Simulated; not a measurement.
```cif
data_structure
_symmetry_space_group_name_H-M 'P 1'
_symmetry_Int_Tables_number 1
_cell_length_a 3.6297
_cell_length_b 7.6277
_cell_length_c 4.2237
_cell_angle_alpha 90.000
_cell_angle_beta 90.000
_cell_angle_gamma 90.000
_cell_volume 116.94
loop_
_atom_site_label
_atom_site_type_symbol
_atom_site_fract_x
_atom_site_fract_y
_atom_site_fract_z
_atom_site_occupancy
Ti1 Ti 0.00000 0.50000 0.05075 1
Ti2 Ti 0.50000 0.50000 0.55075 1
Ti3 Ti 0.50000 0.00000 0.55075 1
Ti4 Ti 0.00000 0.00000 0.05075 1
Si1 Si 0.00000 0.75000 0.55075 1
Si2 Si 0.00000 0.25000 0.55075 1
Si3 Si 0.50000 0.25000 0.05075 1
Si4 Si 0.50000 0.75000 0.05075 1
```

Space group Cmmm; computed without spin polarisation.

Computed with DFT PBE, scalar-relativistic, plane waves, PAW.

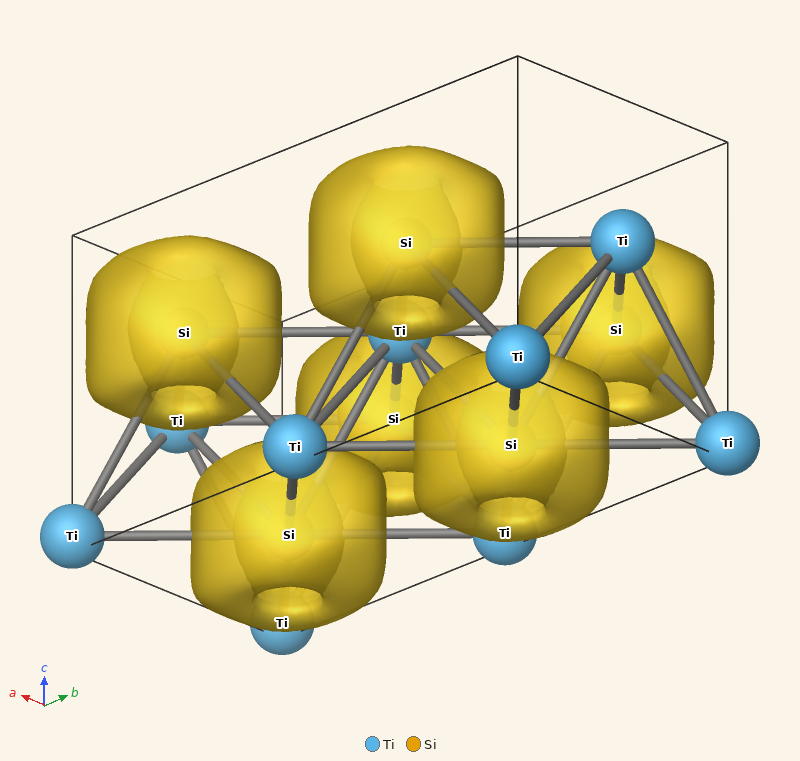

TiSi. Isosurface of the ELF at 0.6 (yellow), seen at an oblique angle. Core shells and regions of very low density are left out. Sticks mark near contacts.

Core electrons are frozen (PAW), and the valence fields are smoothed inside the atomic spheres.

Q: What do the ELF domains correspond to?

A: The ELF exceeds this value in four regions wrapped around Si (the valence shell of each), counted in one cell of 8 atoms. Regions shared between cells count once.

Values along some short contacts:
Ti–Si (2.63 Å): the ELF peaks at about 0.75 in the valence shell of Si, 0.9 Å from its nucleus, and is about 0.40 at the midpoint. Ti–Ti (2.78 Å): the ELF is about 0.30 at the midpoint.

Q: Which way does charge flow, and how much by Bader's partition?

A: Electrons move from Ti towards Si. Bader charges: Ti +0.97 and Si −0.97 e.

The PBE single point behind this (8 atoms in its input) took 44 s of wall time on 2 threads of AMD EPYC 9R45 (Zen 5), with a peak memory of 1.4 GiB. Command: `dft run input.yaml --threads 2 --pin off --max-ram 5120MiB --backend cpu --events-out ev --progress --plain --runs-dir out`. The host was shared, and the program was a development build.
